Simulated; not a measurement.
# Calculations on TiC

**1. Vibrations**

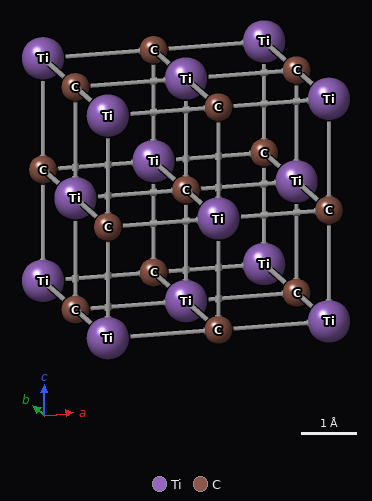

Lattice vibrations of crystalline TiC at 0.98 times its rest volume, at the zone centre. A ball-and-stick model of the conventional cell (4 times the calculation's cell), seen slightly off an axis. Lengths and directions refer to the drawn axes.

Theory: DFT LDA, scalar-relativistic, plane waves, PAW. Set-up: plane-wave cutoff 420 eV; k-point mesh 16 × 16 × 16; occupations fermi dirac; smearing width 0.15 eV; no spin polarisation.

The frequencies depend somewhat on the k-mesh and the smearing.

### List the optical modes.

The calculation's cell holds 2 atoms, so there are 3 optical modes, in 1 level. The optical modes span T₁u. No level is unstable.

```tsv
level	symmetry	frequency (cm⁻¹)	activity
1	T₁u	573	infrared-active
```

In this calculation the crystal has no gap, so free carriers would screen its infrared response.

The displacement patterns (one member of each degenerate set):

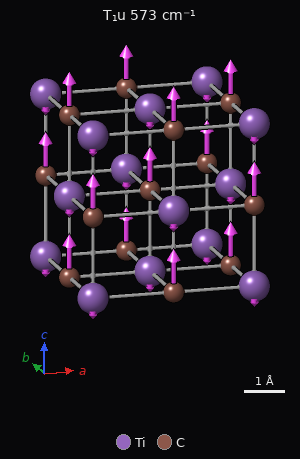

**2. Vibrations**

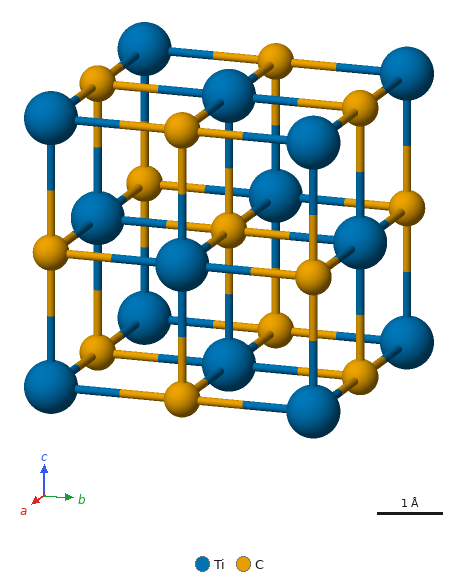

Phonons of crystalline TiC at 1.02 times its rest volume, space group Fm-3m (No. 225), at the zone centre. A ball-and-stick model of the conventional cell (4 times the calculation's cell), seen slightly off an axis. Lengths and directions refer to the drawn axes.

These are results of DFT LDA, scalar-relativistic, plane waves, PAW, not measurements.

Input
```yaml
crystal:
  lattice:
    - [0.0, 2.1447067219, 2.1447067219]
    - [2.1447067219, 0.0, 2.1447067219]
    - [2.1447067219, 2.1447067219, 0.0]
  atoms:
    - { symbol: Ti, position: [0.0, 0.0, 0.0] }
    - { symbol: C, position: [0.5, 0.5, 0.5] }
basis:
  ecutwfc: 420
kpoints:
  mp_grid: { grid: [16, 16, 16] }
hamiltonian:
  xc: lda
scf:
  occupations: { method: fermi_dirac, width: 0.15 }
output:
  eigenvalues: true
phonons:
  method: dfpt
  eigenvectors: true
```

Command:
```bash
dft run input.yaml --threads 1 --pin off --max-ram 3072MiB --backend cpu --events-out ev --progress --plain --runs-dir out
```

The frequencies depend somewhat on the k-mesh and the smearing.

Question: Give the spectrum at this point.

Answer: The calculation's cell holds 2 atoms, so there are 3 optical modes, in 1 level. The optical modes span T₁u. No level is unstable.

```json
{"level": "1", "symmetry": "T₁u", "frequency (cm⁻¹)": "533", "activity": "infrared-active"}
```

In this calculation the crystal has no gap, so free carriers would screen its infrared response.

The displacement patterns (one member of each degenerate set):

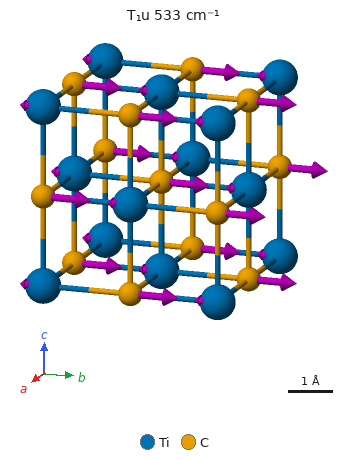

**3. One mode**

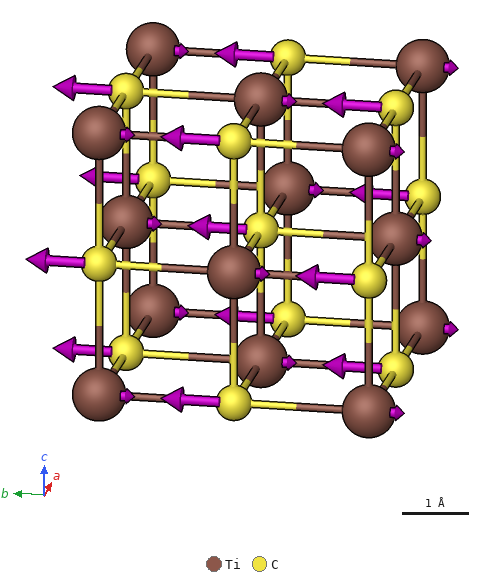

One vibrational mode of crystalline TiC relaxed at 15 GPa at the zone centre. Displacements are drawn as purple arrows; their common scale and sign are arbitrary. Style: ball-and-stick. Shown: the conventional cell (4 times the calculation's cell), from a free direction. Lengths and directions refer to the drawn axes.

The calculation used an electronic-structure code, DFT LDA, scalar-relativistic, plane waves, PAW. Set-up: plane-wave cutoff 420 eV; k-point mesh 18 × 18 × 18; occupations fermi dirac; smearing width 0.15 eV; target pressure 15 GPa; no spin polarisation.

The frequencies depend somewhat on the k-mesh and the smearing.

Give the symmetry, activity and frequency of this mode.

This is the T₁u mode (triply degenerate; one member of the set is drawn) at 601 cm⁻¹, the only optical level, infrared-active by symmetry. The C sublattice moves against the Ti sublattice, along b; it stretches short C–Ti bonds (2.10 Å); the kinetic energy is shared as C 80 %, Ti 20 %. In this calculation the crystal has no gap, so free carriers would screen its infrared response.

**4. One mode**

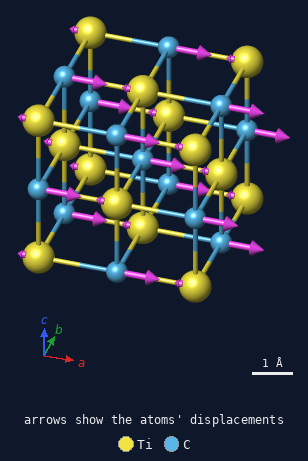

One vibrational mode of a crystal of TiC relaxed at 8 GPa at the zone centre. The pink arrows give the relative displacements of the atoms. Style: ball-and-stick. Shown: the conventional cell (4 times the calculation's cell), from a free direction. Lengths and directions refer to the drawn axes.

Method: DFT LDA, scalar-relativistic, plane waves, PAW. Set-up: plane-wave cutoff 420 eV; k-point mesh 18 × 18 × 18; occupations fermi dirac; smearing width 0.15 eV; target pressure 8 GPa; no spin polarisation.

The frequencies depend somewhat on the k-mesh and the smearing.

**What mode is this, and where does it lie in the spectrum?**

This is the T₁u mode (triply degenerate; one member of the set is drawn) at 579 cm⁻¹, the only optical level, infrared-active by symmetry. The C sublattice moves against the Ti sublattice, along a; it stretches short C–Ti bonds (2.11 Å); the kinetic energy is shared as C 80 %, Ti 20 %. In this calculation the crystal has no gap, so free carriers would screen its infrared response.

**5. Softest mode**

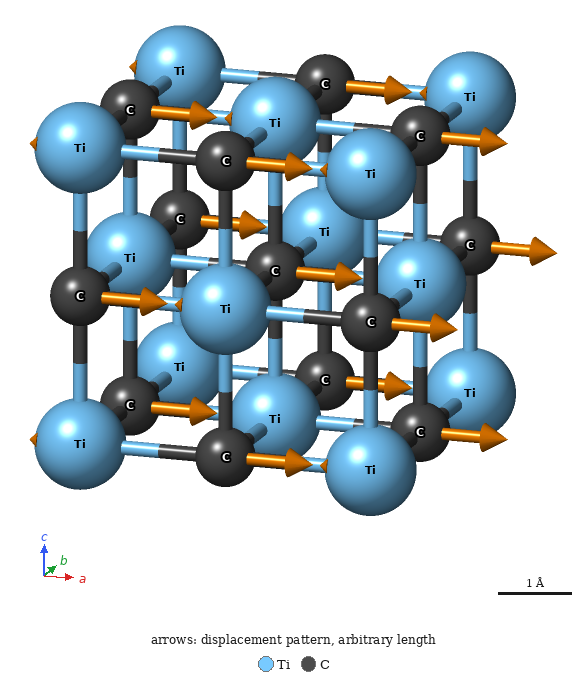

The lowest optical mode of solid TiC relaxed at 3 GPa, space group Fm-3m (No. 225), at the zone centre. The orange arrows are the displacements of the atoms (eigenvector over the root of the mass), of arbitrary overall length and sign. The picture is a ball-and-stick view of the conventional cell (4 times the calculation's cell), seen slightly off an axis. Lengths and directions refer to the drawn axes.

Theory: DFT LDA, scalar-relativistic, plane waves, PAW. (plane-wave cutoff 420 eV; k-point mesh 18 × 18 × 18; occupations fermi dirac; smearing width 0.15 eV; target pressure 3 GPa; no spin polarisation)

The frequencies depend somewhat on the k-mesh and the smearing.

Is this crystal at a minimum with respect to the drawn distortion?

Yes: this softest mode has a real frequency, and so have all others here. That speaks for this wave vector alone: the rest of the zone isn't judged here. This is the T₁u mode (triply degenerate; one member of the set is drawn) at 16.9 THz, the only optical level, infrared-active by symmetry. The C sublattice moves against the Ti sublattice, along a; it stretches short C–Ti bonds (2.12 Å); the kinetic energy is shared as C 80 %, Ti 20 %. In this calculation the crystal has no gap, so free carriers would screen its infrared response.

Timing: 5 timed runs behind this (LDA phonon) took 8.2 to 12 s of wall time each (median 10 s), on one thread of AMD EPYC 9R45 (Zen 5). The hosts were shared with other jobs. The program was a development build.
